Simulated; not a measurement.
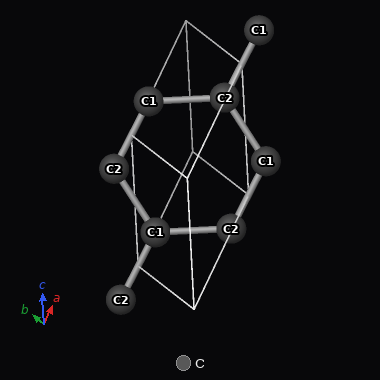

The system is C (Fmmm, No. 69; 2 atoms in the cell); the picture shows the reference structure. 
- The energy is mapped over volume and the cell's shape.
- Coordinates scanned: (1) volume per atom; (2) stretch along c over the lengths across it, relative to the relaxed cell.
- Nothing is relaxed (fractional coordinates fixed).
- Grid: 7 × 7 points.
- Points are written as (first, second).
- All energies are given in meV/atom relative to the lowest grid point.
- 32 points of the grid have a gap on the k-mesh. The D3 coefficients switch with the coordination numbers inside this range, which puts artificial structure into the map.
- Computed with an electronic-structure code, DFT PBEsol+D3(BJ), scalar-relativistic, plane waves, PAW. Settings: cutoff 520 eV, k-mesh 18×18×18, gaussian smearing 0.03 eV, no spin polarisation.

Its coordinates:

```xyz
2
Lattice="0.0000 2.1280 3.3244 1.2294 0.0000 3.3244 1.2294 2.1280 0.0000" Properties=species:S:1:pos:R:3 pbc="T T T"
C     1.2294    0.7095    3.3244
C     1.2294    3.5465    3.3244
```

The input of one point:

```yaml
crystal:
  lattice:
    - [0.0, 2.1279941339, 3.3243844763]
    - [1.2294111613, 0.0, 3.3243844763]
    - [1.2294111613, 2.1279941339, 0.0]
  atoms:
    - { symbol: C, position: [0.1667066167, 0.8332933833, 0.1667066167] }
    - { symbol: C, position: [0.8332933833, 0.1667066167, 0.8332933833] }
basis:
  ecutwfc: 520.0
kpoints:
  mp_grid: { grid: [18, 18, 18] }
hamiltonian:
  xc: pbesol
  pseudopotentials: { kind: paw, paw: { folder: soft_1 } }
  dispersion: d3bj
scf:
  occupations: { method: gaussian, width: 0.03 }
output:
  forces: true
  stress: true
  eigenvalues: true
  write_density: true
  write_potential: true
  elf: true
  volumetric_format: npy
```

Range: volume per atom from 7.31 to 10.09 Å³; stretch along c over the lengths across it, relative to the relaxed cell from 0.834 to 1.200.

Q: What landscape does the calculation give?

A: The lowest grid point is at (8.70 Å³, 1.000). The highest grid point, (7.31 Å³, 1.200), lies 1177 meV/atom above the lowest.

| second ↓, first → | 7.31 | 7.77 | 8.23 | 8.70 | 9.16 | 9.62 | 10.09 |
| --- | --- | --- | --- | --- | --- | --- | --- |
| 1.200 | 1177 | 792 | 506 | 300 | 157 | 68 | 25 |
| 1.129 | 790 | 489 | 275 | 132 | 47 | 12 | 16 |
| 1.062 | 489 | 263 | 115 | 32 | 3 | 17 | 64 |
| 1.000 | 268 | 110 | 25 | 0 | 21 | 78 | 163 |
| 0.941 | 123 | 30 | 5 | 31 | 96 | 191 | 309 |
| 0.886 | 53 | 22 | 49 | 120 | 224 | 352 | 499 |
| 0.834 | 60 | 82 | 154 | 264 | 401 | 558 | 729 |

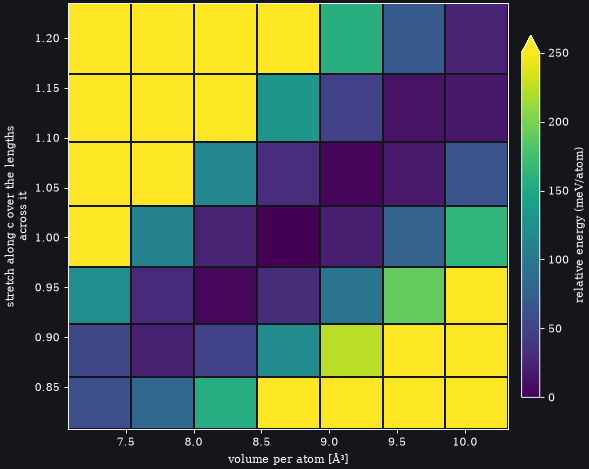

The picture shows one coloured cell a grid point, one colour for all values above the top of the scale.

Each point was launched as `dft run input.yaml --threads 1 --pin off --max-ram 2048MiB --backend cpu --events-out ev --progress --plain --runs-dir out`. The whole map (49 points run) took 17 min on 1 thread of Arm Neoverse N1, on a shared host.
